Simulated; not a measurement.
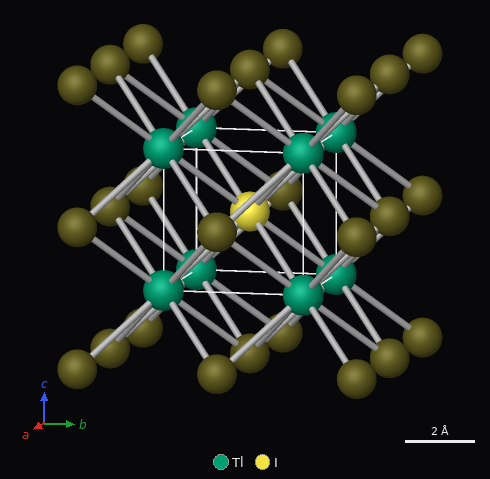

Structure drawing (ball-and-stick), viewed slightly off an axis. The edges of the conventional unit cell are marked. Every bond is drawn to its end, so some atoms lie outside the box, in fainter colours. Cell: a = 4.20 Å, b = 4.20 Å, c = 4.20 Å, α = 90.00°, β = 90.00°, γ = 90.00°.

The initial geometry was a structure as deposited in the Crystallography Open Database. Earlier steps of the study may have refined or changed the cell and positions. The program was used for an electronic-structure calculation on it.

> Notes on the structure:

The structure is one of TlI. The structure has Pm-3m (No. 221) symmetry and a primitive cubic lattice. The arrangement is known as caesium chloride (CsCl, B2) type. The cell has 2 atoms, namely 1 Tl, 1 I. By the bonds in the drawing, the coordination numbers are Tl 8 and I 8.

The calculation used DFT PBE+D3(BJ), scalar-relativistic, plane waves, PAW, with 420 eV cutoff, 6×6×6 k-points, Gaussian smearing of 0.02 eV, no spin polarisation.

> Metal or not?

A semiconductor at this level, with a gap of 1.61 eV, indirect.

> State the Bader charges by element.

Tl +0.57 e; I -0.57 e.

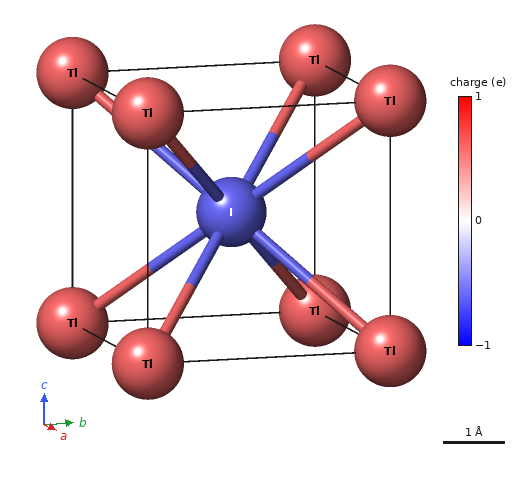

The atoms coloured by those charges. The run's cell of 2 atoms is drawn.

> Is the structure in equilibrium?

Yes. All forces vanish to within 0.01 eV/Å. The pressure is 0.0 GPa, close to zero.

A run of the PBE+D3(BJ) single point behind this (2 atoms in its input) took 14 s of wall time on one thread of Arm Neoverse V1. The command was `dft run input.yaml --threads 1 --pin off --max-ram 2560MiB --backend cpu --events-out ev --progress --plain --runs-dir out`. The host was shared, and the program was a development build.
